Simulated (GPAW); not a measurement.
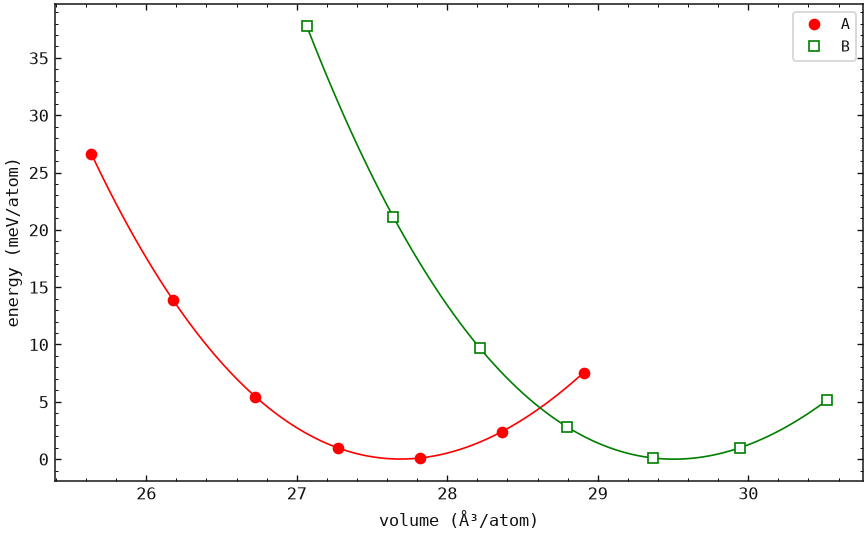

The figure compares two calculations of the energy against volume, each curve from its own zero. The first is for SnSb, space group Fm-3m (No. 225).

The cell holds 2 atoms.

How it was computed, with GPAW 26.7.0: PAW DFT in plane waves, on a grid or in atomic orbitals, no spin polarisation; energies at scaled volumes of the given cell, shape and fractions fixed, counted from the fit's minimum, third-order Birch-Murnaghan fit. Level: PBE.

- k mesh: 8×8×8
- occupations: Fermi–Dirac
- smearing width: 0.05 eV
- potentials: GPAW PAW data sets (gpaw data 1.2.1)
- wave cutoff: 600 eV
- program settings: basis pw

In the second, Sb is replaced by Se on all its sites, which gives SnSe in the same structure.

**Which of A and B is the second calculation, and what did the change do?**

A. The equilibrium volume falls from 29.51 to 27.69 Å³/atom (−6.2 %) and the bulk modulus falls from 50.3 to 48.8 GPa (−3.0 %).

V0 and the bulk modulus come from third-order Birch–Murnaghan fits.

Of two timed runs behind this (PBE equation of state; inputs of 2 atoms), the shorter needed 1.9 min of wall time and the longer 2.1 min, on one thread of Arm Neoverse V1 or Arm Neoverse V2. The hosts were shared with other jobs, which can slow a run.
